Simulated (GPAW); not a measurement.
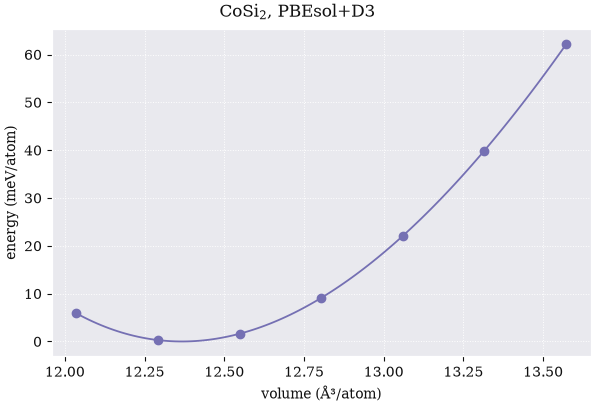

The figure shows the energy against volume for CoSi₂, space group Fm-3m (No. 225).

Structure:
```
Co Si
1.0
     0.00000    2.67800    2.67800
     2.67800    0.00000    2.67800
     2.67800    2.67800    0.00000
Co Si
1 2
Direct
  0.00000 0.00000 0.00000
  0.75000 0.75000 0.75000
  0.25000 0.25000 0.25000
```

How it was computed, with GPAW 26.7.0: PAW DFT in plane waves, on a grid or in atomic orbitals, collinear spins; energies at scaled volumes of the given cell, shape and fractions fixed, counted from the fit's minimum, third-order Birch-Murnaghan fit. Level: PBEsol with D3, collinear spin.

k mesh 7×7×7; occupations Fermi–Dirac; smearing width 0.05 eV; potentials PAW data sets made by gpaw setup for the functional; wave cutoff 600 eV; program settings basis pw.

From this curve and the settings, what does the calculation give for the pressure at the same points?

The pressure falls from 5.32 GPa at volume 12.04 Å³/atom to −15.59 GPa at 13.57 Å³/atom, and changes sign near 12.34 Å³/atom.

```tsv
volume (Å³/atom)	pressure (GPa)
12.04	5.32
12.29	0.76
12.55	-3.31
12.80	-6.94
13.06	-10.17
13.32	-13.04
13.57	-15.59
```

Time and hardware: the PBEsol+D3 equation of state behind this (3 atoms in its input) took 3.8 min of wall time on one thread of Arm Neoverse V1. The host was shared with other jobs.
